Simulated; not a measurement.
Cell and atoms:

```
CELL_PARAMETERS angstrom
3.54511 0.00000 0.00000
0.00000 3.54511 0.00000
0.00000 0.00000 3.54511
ATOMIC_POSITIONS crystal
Ni 0.50000 0.00000 0.50000
Ni 0.00000 0.50000 0.50000
Ni 0.50000 0.50000 0.00000
Ge 0.00000 0.00000 0.00000
```

Question: Characterise the structure given above.

Answer: Its composition is Ni$_{3}$Ge. Symmetry: Pm-3m (No. 221), primitive cubic lattice. It adopts the structure known as Cu₃Au (L1₂) type. With Z = 1, the cell contains 3 Ni, 1 Ge. The Ni atoms are each bonded to eight Ni and four Ge in a cuboctahedral arrangement (2.51 Å to Ni, 2.51 Å to Ge). Ge bonds to twelve Ni in a cuboctahedral arrangement at 2.51 Å. The bonds build a three-dimensional framework.

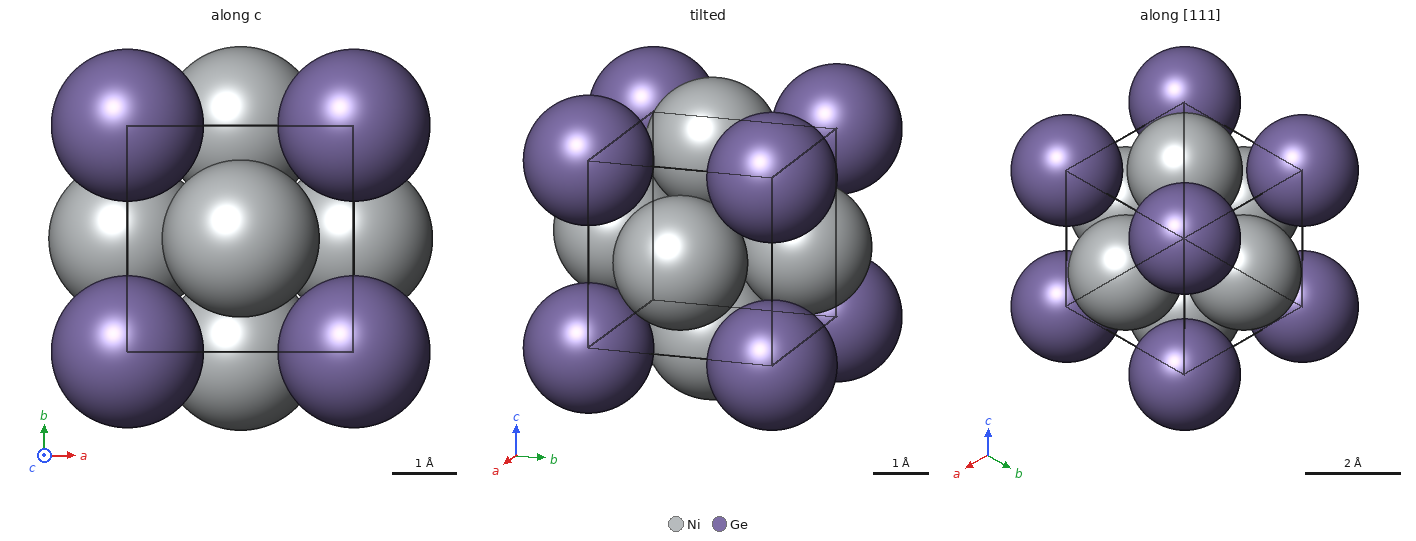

Shown here is a space-filling view of the crystal, taken along the c axis, slightly off an axis and along [111]. Atoms at the boundary of the conventional unit cell (the box) are drawn once for each face, edge or corner they touch.

Origin of the cell: a structure listed in the Materials Project. The cell was then strained or its atoms displaced on purpose. An electronic-structure calculation with the program was run on it.

Time and hardware: the PBE phonon run behind this needed 2.2 min (wall time) on 2 threads of Arm Neoverse V2, with a peak memory of 2.2 GiB. The command was `dft run input.yaml --threads 2 --pin off --max-ram 7168MiB --backend cpu --events-out ev --progress --plain --runs-dir out`. The host was shared with other jobs. The program was a development build.
